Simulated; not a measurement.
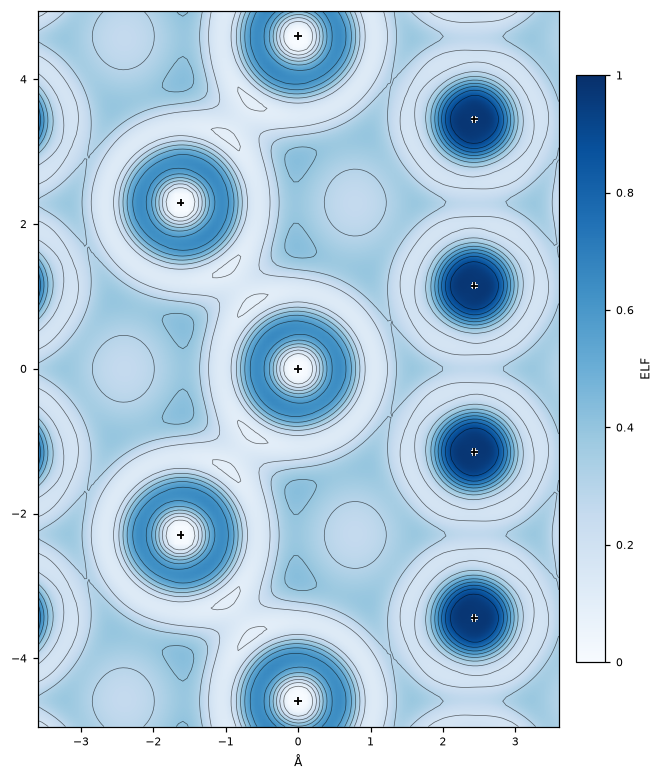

The electron localisation function on a plane through atoms (crosses mark nuclei in the plane).

Theory: DFT LDA, scalar-relativistic, plane waves, PAW.

Candidates:
A. Al3Cu2, a = 4.06 Å, b = 4.06 Å, c = 4.93 Å, α = 90.00°, β = 90.00°, γ = 120.00°. Space group P-3m1; a structure from a database of computed crystals, not necessarily the ambient phase; computed without spin polarisation.
B. TiCo2, a = 6.49 Å, b = 6.49 Å, c = 6.49 Å, α = 90.00°, β = 90.00°, γ = 90.00°. Space group Fd-3m; computed without spin polarisation.
C. Ti2AlC, a = 3.01 Å, b = 3.01 Å, c = 13.51 Å, α = 90.00°, β = 90.00°, γ = 120.00°. Space group P6₃/mmc; a structure from a database of computed crystals, not necessarily the ambient phase; computed without spin polarisation.

**Which system is this?**

Candidate B: TiCo2 on the (101) plane of the conventional cell, which holds Ti and Co. Co–Co (2.30 Å): the ELF is about 0.25 at the midpoint: no shared electron pair shows on this line. Ti–Co (2.69 Å): the ELF is about 0.30 at the midpoint; no localised pair shows between them.

Time and hardware: 3 timed runs behind this (LDA cell relaxation; inputs of 5 to 8 atoms) took 33 to 49 s of wall time each, on 2 threads of various AMD EPYC and Intel Xeon processors. The hosts were shared with other jobs. The program was a development build.
